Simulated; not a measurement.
## Run report: Ti$_{8}$SeO$_{15}$, geometry relaxation (part 3 of 3)

Continued. System: Ti$_{8}$SeO$_{15}$ (defect cell, 24 atoms in the cell). Method: DFT PBE+U, scalar-relativistic, plane waves, PAW, Ueff = 4 eV on Ti d, no spin polarisation; cutoff 420 eV, 2×2×2 k-mesh, Gaussian smearing of 0.01 eV. The structure derives from a Materials Project entry. It belongs to a series of runs on one base structure; here: Se on a O site (g), charge +0, atoms relaxed at the host's cell.

Geometry of the input (Å; fractional positions):
```
4.6404  -4.6404  0.0000
4.6404  4.6404  0.0000
-4.6404  0.0000  6.0122
Ti -0.0000  0.5000  0.0000
Ti 0.2500  0.7500  0.5000
Ti 0.5000  -0.0000  0.0000
Ti 0.7500  0.2500  0.5000
Ti 0.1250  0.1250  0.2500
Ti 0.3750  0.3750  0.7500
Ti 0.6250  0.6250  0.2500
Ti 0.8750  0.8750  0.7500
Se 0.1250  0.8194  0.2500
O  0.3750  0.0694  0.7500
O  0.6250  0.3194  0.2500
O  0.8750  0.5694  0.7500
O  0.3056  0.5000  0.0000
O  0.5556  0.7500  0.5000
O  0.8056  0.0000  0.0000
O  0.0556  0.2500  0.5000
O  0.6944  0.5000  0.0000
O  0.9444  0.7500  0.5000
O  0.1944  -0.0000  0.0000
O  0.4444  0.2500  0.5000
O  0.1250  0.4306  0.2500
O  0.3750  0.6806  0.7500
O  0.6250  0.9306  0.2500
O  0.8750  0.1806  0.7500
```

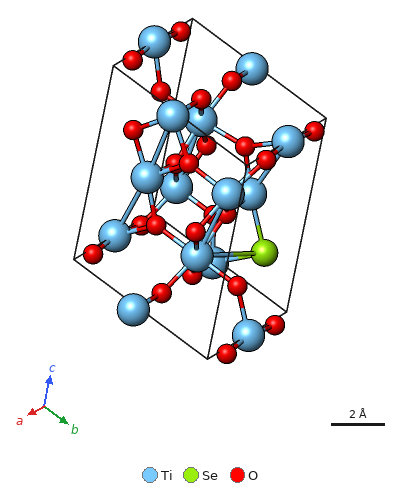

The geometry at step 6 of the log (ball-and-stick view of the cell of the calculation, seen slightly off an axis).

The program's output, continued
```
  k-point 1: bands = ["-48.3965", "-48.1076", "-48.0965", "-48.0916", "-48.0852", "-47.8103", "-47.8069", "-47.6413", "-35.1906", "-35.1859", "-35.1337", "-35.1052", "-35.1049", "-24.6684", "-24.6030", "-24.5645", "-24.5633", "-24.3902", "-24.3509", "-24.3368", "-24.3313", "-24.3126", "-24.3067", "-24.3004", "-24.2548", "-24.2357", "-24.2306", "-24.2240", "-24.2052", "-24.0801", "-24.0117", "-24.0103", "-23.9986", "-23.9621", "-23.9192", "-23.9148", "-23.8343", "-8.1389", "-7.9424", "-7.9214", "-7.5661", "-7.1965", "-7.1263", "-6.9947", "-6.9507", "-6.9423", "-6.9257", "-6.8719", "-6.7759", "-6.6882", "-6.6381", "-6.6300", "-1.1403", "4.1661", "4.5241", "4.5273", "4.6002", "4.9120", "5.0040", "5.0564", "5.0706", "5.1805", "5.2103", "5.5157", "5.7203", "5.7511", "5.7536", "5.8246", "5.8818", "5.9096", "6.0559", "6.2149", "6.2767", "6.3560", "6.7096", "6.7243", "6.7623", "7.0988", "7.1086", "7.4055", "7.4988", "7.5100", "7.6618", "7.8375", "7.8610", "7.9058", "8.0162", "8.2729", "8.3086", "8.3153", "8.3957", "8.5046", "8.6264", "8.6578", "8.7391", "8.7847", "9.0709", "9.2480", "9.9225", "10.1812", "10.7498", "12.1598", "12.2696", "12.4844", "12.5327", "12.5603", "12.6424", "12.7185", "12.8349", "12.9032", "12.9158", "12.9783", "13.1074", "13.2047", "13.2205", "13.2544", "13.3439", "13.4280", "13.4514", "13.5691", "13.7342", "13.8391", "13.9413", "14.0324", "14.1269"]
  k-point 2: bands = ["-48.3966", "-48.1092", "-48.0938", "-48.0932", "-48.0854", "-47.8109", "-47.8066", "-47.6412", "-35.1906", "-35.1859", "-35.1337", "-35.1052", "-35.1049", "-24.6669", "-24.6157", "-24.5641", "-24.5348", "-24.4266", "-24.3825", "-24.3154", "-24.3122", "-24.3000", "-24.2994", "-24.2787", "-24.2749", "-24.2537", "-24.2382", "-24.2219", "-24.1566", "-24.1083", "-24.0126", "-24.0097", "-23.9922", "-23.9724", "-23.9203", "-23.9189", "-23.8341", "-8.2116", "-7.9034", "-7.6314", "-7.4626", "-7.3319", "-7.2247", "-7.1113", "-6.9971", "-6.9004", "-6.8716", "-6.8610", "-6.8236", "-6.8136", "-6.6334", "-6.5739", "-1.3128", "4.5666", "4.6299", "4.7120", "4.9782", "5.0476", "5.1319", "5.1435", "5.2776", "5.3851", "5.5017", "5.5344", "5.5753", "5.6248", "5.6636", "5.6659", "5.7806", "6.0069", "6.2458", "6.3126", "6.3770", "6.4187", "6.4733", "6.7526", "6.9102", "6.9886", "7.1658", "7.2728", "7.3970", "7.4149", "7.4381", "7.5722", "7.7976", "7.8340", "7.8422", "7.9519", "7.9872", "8.0475", "8.3779", "8.4700", "8.5922", "8.6301", "8.7195", "8.9070", "9.0348", "9.1461", "9.2883", "9.8482", "10.8198", "12.2373", "12.4359", "12.4427", "12.5813", "12.7489", "12.7526", "12.7631", "12.8852", "13.0220", "13.0774", "13.0962", "13.1736", "13.2081", "13.2257", "13.2470", "13.3973", "13.4338", "13.5040", "13.6938", "13.8010", "13.8361", "13.8841", "13.9292", "14.1042"]
  k-point 4: bands = ["-48.3966", "-48.1091", "-48.0946", "-48.0926", "-48.0855", "-47.8114", "-47.8062", "-47.6412", "-35.1906", "-35.1859", "-35.1337", "-35.1052", "-35.1049", "-24.6719", "-24.6231", "-24.5618", "-24.5380", "-24.4013", "-24.3605", "-24.3390", "-24.3150", "-24.2823", "-24.2818", "-24.2778", "-24.2758", "-24.2508", "-24.2495", "-24.2308", "-24.2043", "-24.0813", "-24.0174", "-24.0125", "-23.9978", "-23.9651", "-23.9207", "-23.9155", "-23.8386", "-8.1276", "-7.7080", "-7.6280", "-7.4604", "-7.3936", "-7.3604", "-7.0868", "-7.0541", "-6.9603", "-6.9029", "-6.8504", "-6.8190", "-6.7837", "-6.6601", "-6.6539", "-1.3142", "4.5797", "4.7547", "4.9107", "5.0115", "5.1495", "5.3032", "5.3486", "5.3723", "5.5187", "5.5883", "5.6072", "5.7804", "5.7925", "5.9718", "6.0593", "6.0713", "6.0794", "6.2727", "6.3003", "6.3215", "6.3994", "6.5706", "6.7094", "6.7214", "6.7740", "6.7870", "6.9244", "7.0898", "7.1301", "7.1715", "7.2172", "7.5781", "7.5846", "7.7408", "7.8217", "7.9128", "7.9865", "8.1616", "8.4294", "8.6107", "8.6696", "8.7235", "8.7535", "8.9181", "9.0244", "9.3729", "9.9224", "10.7635", "12.1605", "12.2743", "12.5619", "12.6972", "12.7092", "12.8260", "12.8702", "12.9125", "12.9236", "13.1055", "13.2373", "13.2472", "13.3904", "13.4031", "13.5802", "13.6027", "13.6185", "13.6229", "13.6817", "13.7018", "13.7732", "13.8188", "13.8586", "14.0889"]
Occupation matrices written to [file]
--- Relaxed structure (9 steps of the walk, 9 accepted, 0 SCFs on fresh bases) ---
  F+E_penalty+E_count = -33980.26597503 eV   max|allowed force component| = 7.653e-3 eV/Å
  atoms:
    - { symbol: Ti, position: [-0.017136931963543732, 0.4455219888786851, -0.034273863927087464] }
    - { symbol: Ti, position: [0.2671369319635437, 0.7297958528057725, 0.5342738639270874] }
    - { symbol: Ti, position: [0.5038414960956928, 0.011281791417893683, 0.007682992191385585] }
    - { symbol: Ti, position: [0.7461585039043074, 0.25359879922650813, 0.4923170078086146] }
    - { symbol: Ti, position: [0.125, 0.17717128043494446, 0.25] }
    - { symbol: Ti, position: [0.3754147160690064, 0.3599274788559499, 0.7508294321380128] }
    - { symbol: Ti, position: [0.625, 0.6269024191855322, 0.25] }
    - { symbol: Ti, position: [0.8745852839309936, 0.859098046717937, 0.7491705678619872] }
    - { symbol: Se, position: [0.1250000000000001, 0.8354226804278919, 0.25] }
    - { symbol: O, position: [0.3722914051330747, 0.05913704946816972, 0.7445828102661495] }
    - { symbol: O, position: [0.6249999999999999, 0.32103303865659494, 0.25] }
    - { symbol: O, position: [0.8777085948669253, 0.5645542392020204, 0.7554171897338506] }
    - { symbol: O, position: [0.3052158602290916, 0.4766711562509786, -0.003839782254344495] }
    - { symbol: O, position: [0.5590556424834361, 0.7305109385053232, 0.5038397822543444] }
    - { symbol: O, position: [0.8027402751740433, 0.027266901442106938, -0.0048847528488667625] }
    - { symbol: O, position: [0.057625028022909974, 0.2821516542909737, 0.5048847528488668] }
    - { symbol: O, position: [0.6909443575165638, 0.4766711562509786, -0.003839782254344495] }
    - { symbol: O, position: [0.9447841397709082, 0.7305109385053231, 0.5038397822543444] }
    - { symbol: O, position: [0.19237497197709005, 0.027266901442106924, -0.0048847528488667625] }
    - { symbol: O, position: [0.4472597248259568, 0.28215165429097366, 0.5048847528488668] }
    - { symbol: O, position: [0.12499999999999997, 0.45541445931579216, 0.25] }
    - { symbol: O, position: [0.39488491817327664, 0.6896491149806916, 0.7897698363465532] }
    - { symbol: O, position: [0.6249999999999999, 0.9284111808127132, 0.25] }
    - { symbol: O, position: [0.8551150818267235, 0.14987927863413839, 0.7102301636534468] }
```

Trajectory as extended XYZ (Å, eV, eV/Å), 4 of the 9 frames kept, from step=1 to step=9
```
24
Lattice="4.6404 -4.6404 0.0000 4.6404 4.6404 0.0000 -4.6404 0.0000 6.0122" Properties=species:S:1:pos:R:3:forces:R:3 step=1 energy=-33974.69867
Ti    2.3202    2.3202    0.0000   -6.2418  -6.2418  -9.0696
Ti    2.3202    2.3202    3.0061   -6.2418  -6.2418   9.0696
Ti    2.3202   -2.3202    0.0000    0.0280   0.0280  -0.3800
Ti    2.3202   -2.3202    3.0061    0.0280   0.0280   0.3800
Ti    0.0000    0.0000    1.5031    8.3263   8.3263   0.0000
Ti    0.0000    0.0000    4.5092    0.1731   0.1731   0.1792
Ti    4.6403    0.0000    1.5031   -0.2400  -0.2400   0.0000
Ti    4.6403    0.0000    4.5092    0.1731   0.1731  -0.1792
Se    3.2220    3.2220    1.5031    4.1648   4.1648   0.0000
O    -1.4183   -1.4183    4.5092    0.1980   0.1980   0.1788
O     3.2220   -1.4183    1.5031    0.0221   0.0221   0.0000
O     3.2220   -1.4183    4.5092    0.1980   0.1980  -0.1788
O     3.7385    0.9019    0.0000    0.1735  -0.2091   0.0079
O     3.7385    0.9019    3.0061    0.1735  -0.2091  -0.0079
O     3.7385   -3.7385    0.0000   -0.0778   0.1549  -0.1001
O    -0.9019    0.9019    3.0061   -0.0778   0.1549   0.1001
O     5.5422   -0.9019    0.0000   -0.2091   0.1735   0.0079
O     5.5422   -0.9019    3.0061   -0.2091   0.1735  -0.0079
O     0.9019   -0.9019    0.0000    0.1549  -0.0778  -0.1001
O     0.9019   -0.9019    3.0061    0.1549  -0.0778   0.1001
O     1.4183    1.4183    1.5031    0.1846   0.1846   0.0000
O     1.4183    1.4183    4.5092   -0.3827  -0.3827   0.6993
O     6.0587    1.4183    1.5031   -0.0899  -0.0899   0.0000
O     1.4183   -3.2220    4.5092   -0.3827  -0.3827  -0.6993
24
Lattice="4.6404 -4.6404 0.0000 4.6404 4.6404 0.0000 -4.6404 0.0000 6.0122" Properties=species:S:1:pos:R:3:forces:R:3 step=4 energy=-33980.16998
Ti    2.1917    2.1917   -0.1946   -0.2143  -0.2143  -0.3179
Ti    2.1917    2.1917    3.2007   -0.2143  -0.2143   0.3179
Ti    2.3379   -2.3025    0.0463    0.0141   0.0141  -0.0152
Ti    2.3379   -2.3025    2.9598    0.0141   0.0141   0.0152
Ti    0.2553    0.2553    1.5031   -0.1051  -0.1051   0.0000
Ti   -0.0382   -0.0382    4.5176   -0.2455  -0.2455  -0.0131
Ti    4.6253   -0.0151    1.5031    0.1155   0.1155   0.0000
Ti    4.6021   -0.0382    4.5008   -0.2455  -0.2455   0.0131
Se    3.3124    3.3124    1.5031    0.0292   0.0292   0.0000
O    -1.4575   -1.4575    4.5225    0.1659   0.1659  -0.3414
O     3.2385   -1.4019    1.5031   -0.3240  -0.3240   0.0000
O     3.1828   -1.4575    4.4958    0.1659   0.1659   0.3414
O     3.6491    0.8042   -0.0279    0.0561   0.0250   0.1289
O     3.6491    0.8042    3.0340    0.0561   0.0250  -0.1289
O     3.8370   -3.6300   -0.0359    0.1360   0.0620   0.2082
O    -0.8034    1.0104    3.0420    0.1360   0.0620  -0.2082
O     5.4446   -0.9913   -0.0279    0.0250   0.0561   0.1289
O     5.4446   -0.9913    3.0340    0.0250   0.0561  -0.1289
O     1.0104   -0.8034   -0.0359    0.0620   0.1360   0.2082
O     1.0104   -0.8034    3.0420    0.0620   0.1360  -0.2082
O     1.5248    1.5248    1.5031    0.3361   0.3361   0.0000
O     1.3688    1.3688    4.6997   -0.0112  -0.0112   0.2442
O     6.0409    1.4005    1.5031   -0.0272  -0.0272   0.0000
O     1.3688   -3.2716    4.3186   -0.0112  -0.0112  -0.2442
24
Lattice="4.6404 -4.6404 0.0000 4.6404 4.6404 0.0000 -4.6404 0.0000 6.0122" Properties=species:S:1:pos:R:3:forces:R:3 step=6 energy=-33980.25730
Ti    2.1483    2.1483   -0.2079   -0.1141  -0.1141   0.0032
Ti    2.1483    2.1483    3.2141   -0.1141  -0.1141  -0.0032
Ti    2.3534   -2.2870    0.0457    0.0371   0.0371   0.0024
Ti    2.3534   -2.2870    2.9604    0.0371   0.0371  -0.0024
Ti    0.2395    0.2395    1.5031   -0.0314  -0.0314   0.0000
Ti   -0.0701   -0.0701    4.5134   -0.0087  -0.0087   0.0534
Ti    4.6484    0.0080    1.5031   -0.0392  -0.0392   0.0000
Ti    4.5703   -0.0701    4.5049   -0.0087  -0.0087  -0.0534
Se    3.2886    3.2886    1.5031    0.2743   0.2743   0.0000
O    -1.4517   -1.4517    4.4712   -0.0006  -0.0006   0.0220
O     3.2243   -1.4160    1.5031    0.0724   0.0724   0.0000
O     3.1886   -1.4517    4.5471   -0.0006  -0.0006  -0.0220
O     3.6403    0.7950   -0.0191    0.0726  -0.0421  -0.0332
O     3.6403    0.7950    3.0252    0.0726  -0.0421   0.0332
O     3.8800   -3.5881   -0.0376    0.0094  -0.1239   0.0828
O    -0.7603    1.0522    3.0438    0.0094  -0.1239  -0.0828
O     5.4353   -1.0001   -0.0191   -0.0421   0.0726  -0.0332
O     5.4353   -1.0001    3.0252   -0.0421   0.0726   0.0332
O     1.0522   -0.7603   -0.0376   -0.1239   0.0094   0.0828
O     1.0522   -0.7603    3.0438   -0.1239   0.0094  -0.0828
O     1.5264    1.5264    1.5031    0.0763   0.0763   0.0000
O     1.3667    1.3667    4.7533    0.0066   0.0066  -0.0218
O     6.0481    1.4078    1.5031   -0.0249  -0.0249   0.0000
O     1.3667   -3.2737    4.2650    0.0066   0.0066   0.0218
24
Lattice="4.6404 -4.6404 0.0000 4.6404 4.6404 0.0000 -4.6404 0.0000 6.0122" Properties=species:S:1:pos:R:3:forces:R:3 step=9 energy=-33980.26598
Ti    2.1469    2.1469   -0.2061   -0.0024  -0.0024   0.0077
Ti    2.1469    2.1469    3.2122   -0.0024  -0.0024  -0.0077
Ti    2.3547   -2.2856    0.0462    0.0019   0.0019  -0.0061
Ti    2.3547   -2.2856    2.9599    0.0019   0.0019   0.0061
Ti    0.2421    0.2421    1.5031    0.0033   0.0033   0.0000
Ti   -0.0719   -0.0719    4.5142   -0.0032  -0.0032   0.0010
Ti    4.6492    0.0088    1.5031   -0.0001  -0.0001   0.0000
Ti    4.5685   -0.0719    4.5042   -0.0032  -0.0032  -0.0010
Se    3.2966    3.2966    1.5031   -0.0037  -0.0037   0.0000
O    -1.4531   -1.4531    4.4766    0.0027   0.0027   0.0041
O     3.2298   -1.4105    1.5031    0.0022   0.0022   0.0000
O     3.1872   -1.4531    4.5417    0.0027   0.0027  -0.0041
O     3.6460    0.7956   -0.0231   -0.0017   0.0023  -0.0008
O     3.6460    0.7956    3.0292   -0.0017   0.0023   0.0008
O     3.8742   -3.5985   -0.0294    0.0017  -0.0006   0.0014
O    -0.7662    1.0419    3.0355    0.0017  -0.0006  -0.0014
O     5.4360   -0.9943   -0.0231    0.0023  -0.0017  -0.0008
O     5.4360   -0.9943    3.0292    0.0023  -0.0017   0.0008
O     1.0419   -0.7662   -0.0294   -0.0006   0.0017   0.0014
O     1.0419   -0.7662    3.0355   -0.0006   0.0017  -0.0014
O     1.5332    1.5332    1.5031    0.0011   0.0011   0.0000
O     1.3678    1.3678    4.7483   -0.0001  -0.0001   0.0018
O     6.0483    1.4079    1.5031   -0.0041  -0.0041   0.0000
O     1.3678   -3.2725    4.2701   -0.0001  -0.0001  -0.0018
```

Results in brief

```csv
quantity,value
outcome,converged
electrons treated,202
free energy,−33980.2660 eV
Fermi energy,11.450 eV
gap on the k-point mesh,1.26 eV
final volume,258.92 Å³
largest force (length of the vector) at the end,0.008 eV/Å
hardware,"4 threads of Arm Neoverse V1, 24 GiB of memory available, shared host"
wall time,53 s (CPU time 3.3 min)
peak memory,1.1 GiB
```
